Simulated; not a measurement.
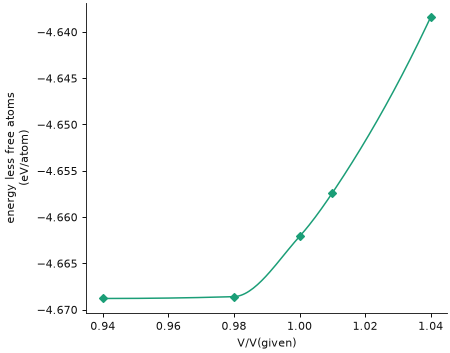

Plotted: energy less free atoms against V/V(given).

Calculation: periodic Kohn-Sham DFT of a crystal at fixed atoms, scaled to the stated factor times the given cell; pressure positive in compression, energy less spherical unpolarised free atoms. Level: LDA.

Question: For which of these solids was it computed?
A. TaN, P6_3mc (No. 186), 9.9 Å³/atom
B. ZnAg, Pm-3m (No. 221), 15.7 Å³/atom
C. SnSb, R-3m (No. 166), 28.7 Å³/atom

Answer: C, SnSb: energy less free atoms from −4.6688 eV/atom to −4.6384 eV/atom. The others give: TaN, energy less free atoms from −10.1910 eV/atom to −9.5059 eV/atom; ZnAg, energy less free atoms from −2.8977 eV/atom to −2.8129 eV/atom.

For SnSb, limits of the calculation: no spin-orbit coupling on heavy atoms; shape and atomic fractions are frozen while scaling, which makes layered, chain and framework solids too stiff.

For TaN, limits of the calculation: cell far from its zero-pressure volume; no spin-orbit coupling on heavy atoms; the volumes run don't bracket the minimum of the energy, so any equilibrium value is extrapolated; shape and atomic fractions are frozen while scaling, which makes layered, chain and framework solids too stiff.

For ZnAg, limits of the calculation: the volumes run don't bracket the minimum of the energy, so any equilibrium value is extrapolated.

Timing: 13 timed runs behind this (inputs of 2 to 4 atoms) needed 27 s to 2.3 min of wall time each (median 61 s), on one thread of Arm Neoverse V1 or Arm Neoverse V2. Launch command of the longest: `dft run input.yaml --threads 1 --pin off --max-ram 4096MiB --backend cpu --events-out ev --progress --plain --runs-dir out`. The hosts were shared, so the times are rough. The program was a development build.
